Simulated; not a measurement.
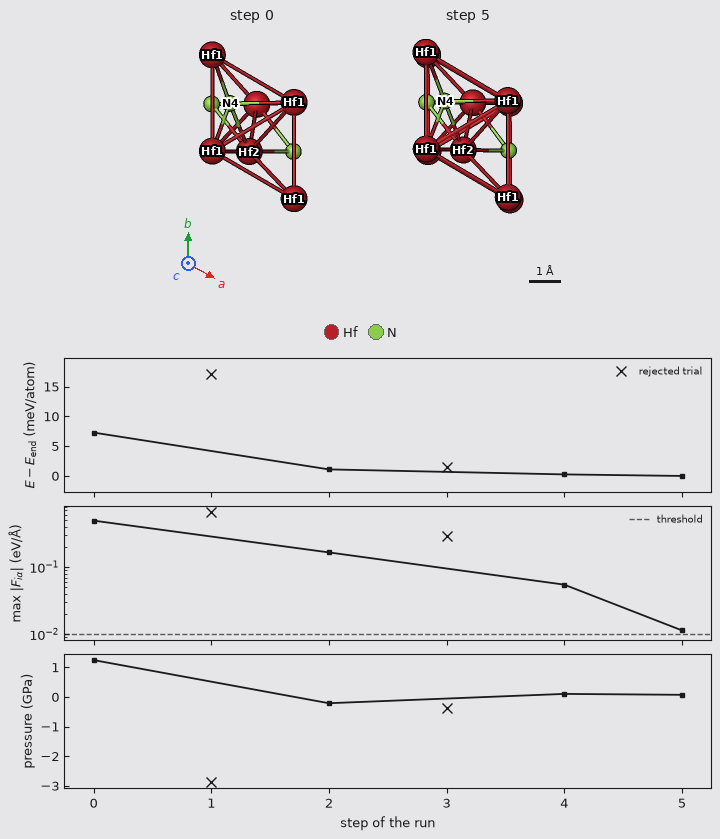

First and last geometry of a relaxation of solid Hf$_{3}$N$_{2}$ (set up in P1), with the history of the run. The picture is a ball-and-stick view of the cell of the calculation, reduced to other axes, seen along the c axis. Lengths and directions refer to the drawn axes.

Case: all atoms moved at random, sigma 0.02 Å for each component, cell strained at random, sigma 0.01; relaxed back.

Method: DFT PBEsol, scalar-relativistic, plane waves, PAW. Set-up: plane-wave cutoff 420 eV; k-point mesh 12 × 12 × 12; occupations gaussian; smearing width 0.15 eV; no spin polarisation; cell and atoms relaxed; force threshold 0.01 eV/Å; at most 80 steps.

> Did the run converge, and what did it change?

The run was cut off at its time limit before the relaxation converged, so the last structure is only a point on the way. A Hf atom moves most relative to the cell: 0.038 Å roughly along [−3 −2 1]. Largest moves by element: Hf 0.038 Å, N 0.023 Å. Cell: a 3.137 → 3.162 Å (+0.8 %), b 3.145 → 3.163 Å (+0.5 %), c 8.073 → 8.068 Å (−0.1 %), α 91.5° → 90.2°, β 99.9° → 101.1°, γ 119.4° → 119.9°. Volume +0.5 %. Some distances before and after: Hf–Hf 3.158 → 3.215 Å, Hf–N 2.309 → 2.258 Å, Hf–N 2.246 → 2.294 Å, Hf–Hf 3.122 → 3.166 Å. Bond angles that change, for instance: Hf–N–Hf 92.7° → 90.5°. Within 0.06 Å the space group is P1 at the start and R3m at the end; at a tighter tolerance it can be lower. Over 3 accepted moves (5 points after the start) the energy falls by 7.3 meV per atom. The largest force component goes from 0.49 to 0.011 eV/Å. The pressure goes from 1.25 to 0.07 GPa. The line search rejected the trial steps at points 1, 3 of the run, counted from 0. Cost: 13 min on 2 threads of Intel(R) Xeon(R) Platinum 8488C (Sapphire Rapids), with other jobs on the host, peak memory 2.2 GiB.
